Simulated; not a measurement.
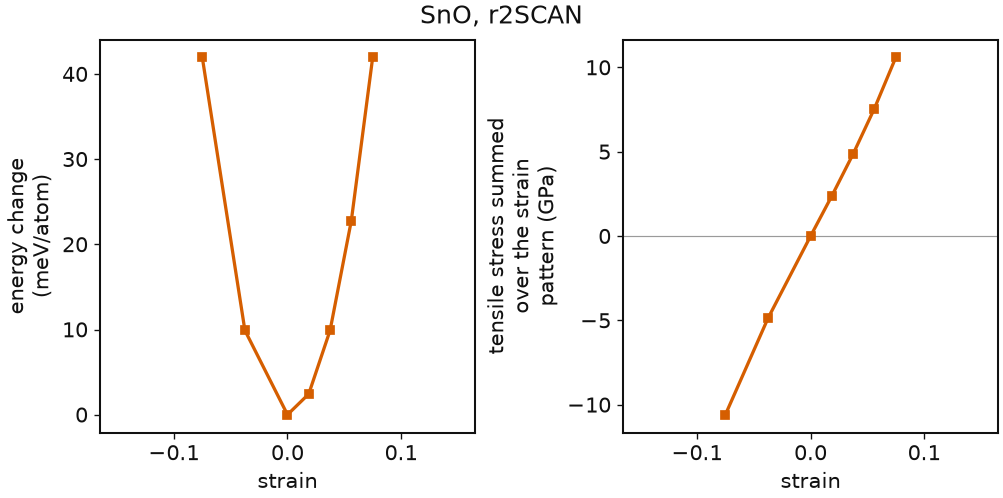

The picture above shows the energy change and tensile stress summed over the strain pattern against strain for SnO, space group P4/nmm (No. 129).

The given structure:
```xyz
4
Lattice="3.8020 0.0000 0.0000 0.0000 3.8020 0.0000 0.0000 0.0000 4.8360" Properties=species:S:1:pos:R:3 pbc="T T T"
Sn    0.0000    1.9010    1.1534
Sn    1.9010    0.0000    3.6826
O     0.0000    0.0000    0.0000
O     1.9010    1.9010    0.0000
```

Calculation: homogeneous strain of a crystal along one Voigt pattern with engineering shear, fractional coordinates fixed, by plane-wave density functional theory with PAW datasets, free energies less that of the undisturbed cell; scalar-relativistic. Level: r2SCAN, no spin polarisation.

wave cutoff 500 eV; k mesh 10×10×8; occupations Gaussian; smearing width 0.03 eV; k shift (0, 0, 0) (mesh steps); start as given; strain pattern (1, -1, 0, 0, 0, 0) (xx yy zz yz xz xy with engineering shear).

The points at strain −0.1125, −0.0375, 0.075 and 0.15 follow from computed ones by symmetry.

The points at strain −0.1500, −0.1125, 0.0937, 0.1125, 0.1312 and 0.1500 are left out of the plot. What values does the calculation give there?

```json
{"strain": "-0.1500", "energy change (meV/atom)": "207", "tensile stress summed over the strain pattern (GPa)": "-28.5"}
{"strain": "-0.1125", "energy change (meV/atom)": "103", "tensile stress summed over the strain pattern (GPa)": "-18.1"}
{"strain": "0.0937", "energy change (meV/atom)": "68", "tensile stress summed over the strain pattern (GPa)": "14.0"}
{"strain": "0.1125", "energy change (meV/atom)": "103", "tensile stress summed over the strain pattern (GPa)": "18.1"}
{"strain": "0.1312", "energy change (meV/atom)": "149", "tensile stress summed over the strain pattern (GPa)": "22.8"}
{"strain": "0.1500", "energy change (meV/atom)": "207", "tensile stress summed over the strain pattern (GPa)": "28.5"}
```

Note: reference crystal is not relaxed.

Time and hardware: 9 of the runs behind this (r2SCAN single point; inputs of 4 atoms) took 9.9 to 21 s of wall time each (median 17 s), on one thread of Intel Xeon 6975P-C (Granite Rapids). Launch command: `dft run input.yaml --threads 1 --pin off --max-ram 2560MiB --backend cpu --events-out ev --progress --plain --runs-dir out`. The hosts were shared, so the times are rough. The program was a development build.
